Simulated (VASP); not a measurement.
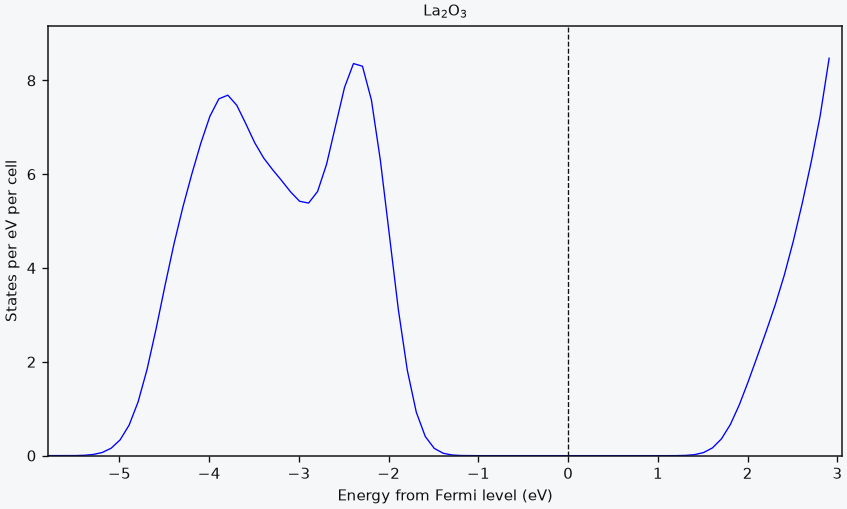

Density of states. Energies are counted from the Fermi level, put mid-gap where there is a gap. The DOS curve is built from the levels of the k mesh with Gaussians 0.55 eV wide, which also blur the band edges; ripples of that width can come from the mesh.

System: La₂O₃, space group P-3m1 (No. 164), 5 atoms in the cell; a = 3.931 Å, c = 6.112 Å (hexagonal axes).

VASP 6.6.1; PBE, VASP PAW PBE potentials, release 64 (La, O), no spin polarisation, no spin-orbit coupling, 8×8×6 k mesh, 520 eV cutoff.

**Is there a gap at the Fermi level, and how wide?**

There is a gap; over the k points computed it is 3.86 eV (indirect; the smallest direct gap on the k mesh is 4.07 eV).

Spin-orbit coupling is left out, which matters for La. Semilocal functionals put the empty 4f levels of La too low. LDA, GGA and most meta-GGA functionals understate gaps. The cell is a database's computed one.

Run time: the PBE band structure behind this (5 atoms in its input) took 2.5 min on 2 MPI ranks of AMD EPYC 9R45 (Zen 5). Launch command: `mpirun -np 2 vasp_std > vasp.out`. The host was shared, so the time is rough.
